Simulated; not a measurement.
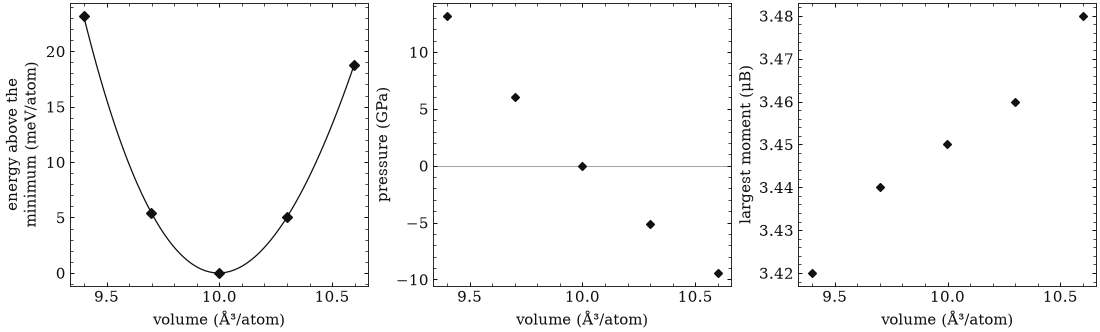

Calculation: third-order Birch-Murnaghan fit to density functional energies at scaled volumes of the given relaxed cell, shape and atoms relaxed at each volume (as far as symmetry leaves them free); energies count from the fitted minimum; plane waves with PAW datasets, Γ-centred k mesh. Level: PBE, collinear spin. The state reached is ferromagnetic.

- wave cutoff: 420 eV
- k mesh: 18×18×18
- occupations: Gaussian
- smearing width: 0.1 eV

Cell as given: a = 3.047 Å, b = 3.047 Å, c = 3.047 Å, α = 59.99°, β = 59.99°, γ = 59.99°; 2 atoms.

Figure. Energy above the minimum, pressure and largest moment against volume for FeO, space group Fm-3m (No. 225).

A third-order Birch–Murnaghan fit gives V0 = 10.00 Å³/atom, B0 = 185 GPa and B′ = 4.5. The energy above the minimum is 23.2 meV/atom at volume 9.399 Å³/atom and 18.8 meV/atom at 10.599 Å³/atom; the lowest computed point is at volume 9.999 Å³/atom (0.0 meV/atom). The pressure falls from 13.18 GPa at volume 9.399 Å³/atom to −9.43 GPa at 10.599 Å³/atom, and changes sign near 10.00 Å³/atom. The largest moment rises from 3.42 μB at volume 9.399 Å³/atom to 3.48 μB at 10.599 Å³/atom. The solid is metallic at every point.

Limits of the calculation: another magnetic order may lie lower.

Wall times with 2 atoms in the input, where recorded: PBE fixed-volume relaxation (4 runs), 77 to 90 s each; PBE cell relaxation, 3.8 min. They ran on one thread of Intel Xeon Platinum 8175M (Skylake/Cascade Lake). Each time covers all that its run computed. The hosts were shared, so the times are rough. The program was a development build.
